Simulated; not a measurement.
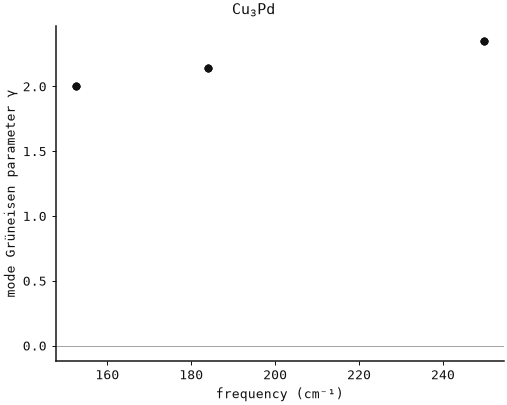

Calculation: mode Grüneisen parameters, minus d ln(frequency) over d ln(volume), from cells at 0.98 and 1.02 times the rest volume with shape and atoms relaxed, modes matched by rank; plane waves with PAW datasets, Γ-centred k mesh. Level: PBEsol, no spin polarisation.

| setting | value |
| --- | --- |
| wave cutoff | 420 eV |
| k mesh | 12×12×12 |
| occupations | Fermi–Dirac |
| smearing width | 0.15 eV |
| phonon method | linear response |
| q mesh | 1×1×1 |

Starting cell:
```
CELL_PARAMETERS angstrom
3.65495 0.00000 0.00000
0.00000 3.65495 0.00000
0.00000 0.00000 3.65495
ATOMIC_POSITIONS crystal
Cu 0.00000 0.50000 0.50000
Cu 0.50000 0.00000 0.50000
Cu 0.50000 0.50000 0.00000
Pd 0.00000 0.00000 0.00000
```

Caption: Mode Grüneisen parameters against frequency for Cu₃Pd, space group Pm-3m (No. 221).

They run from 2.00 to 2.35; none is negative, so every mode shown stiffens under compression.

Keep in mind: metal sensitive to the k mesh.

One of the inputs:
```
crystal:
  lattice:
    - [3.6549498724, 0.0, 0.0]
    - [0.0, 3.6549498724, 0.0]
    - [0.0, 0.0, 3.6549498724]
  atoms:
    - { symbol: Cu, position: [0.0, 0.5, 0.5] }
    - { symbol: Cu, position: [0.5, 0.0, 0.5] }
    - { symbol: Cu, position: [0.5, 0.5, 0.0] }
    - { symbol: Pd, position: [0.0, 0.0, 0.0] }
basis:
  ecutwfc: 420
kpoints:
  mp_grid: { grid: [12, 12, 12] }
hamiltonian:
  xc: pbesol
scf:
  occupations: { method: fermi_dirac, width: 0.15 }
output:
  eigenvalues: true
phonons:
  method: dfpt
  eigenvectors: true
```

Launched with:
```bash
dft run input.yaml --threads 1 --pin off --max-ram 3072MiB --backend cpu --events-out ev --progress --plain --runs-dir out
```

Wall time of the runs: PBEsol single point (2 runs, 4 atoms), 12 s each; PBEsol cell relaxation (4 atoms), 44 s; PBEsol phonon run (3 runs), 6.5 to 12 min each. They ran on one thread of Arm Neoverse V1 or Arm Neoverse V2. Each time covers all that its run computed. The hosts were shared with other jobs. The program was a development build.
